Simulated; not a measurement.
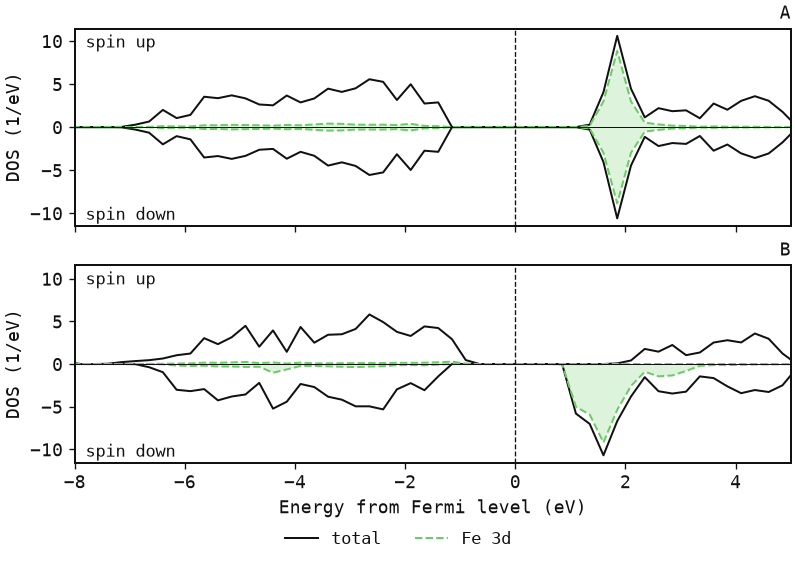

Spin-resolved densities of states of FeBiO₃, space group R3c, 10 atoms in the cell, a database entry, rescaled, in two magnetic states on the same cell (spin down negative; each from its own Fermi level). Method: DFT with PBE, PAW plane waves, Ueff = 6.26 eV on Fe d, spin-polarised, 4×4×4 k mesh, Fermi-Dirac smearing of 0.1 eV.

Which panel is which state: ferromagnetic and antiferromagnetic?

A is antiferromagnetic (net moment 0.0 μB, local moments 8.9 μB in all, gap 2.50 eV); B is ferromagnetic (net moment 10.0 μB, local moments 10.0 μB in all, gap 1.82 eV). Unequal spin channels mark a net moment; equal ones mean that moments cancel or are absent.

Which of these states is lowest in energy?

The antiferromagnetic one; the ferromagnetic state lies 42 meV an atom higher. Other orders weren't compared here.

Spin-orbit coupling is left out, which matters for Bi.

Run times: of two timed runs behind this (inputs of 10 atoms), the shorter took 51 s of wall time and the longer 91 s, on 2 threads (processor not recorded). The program was a development build.
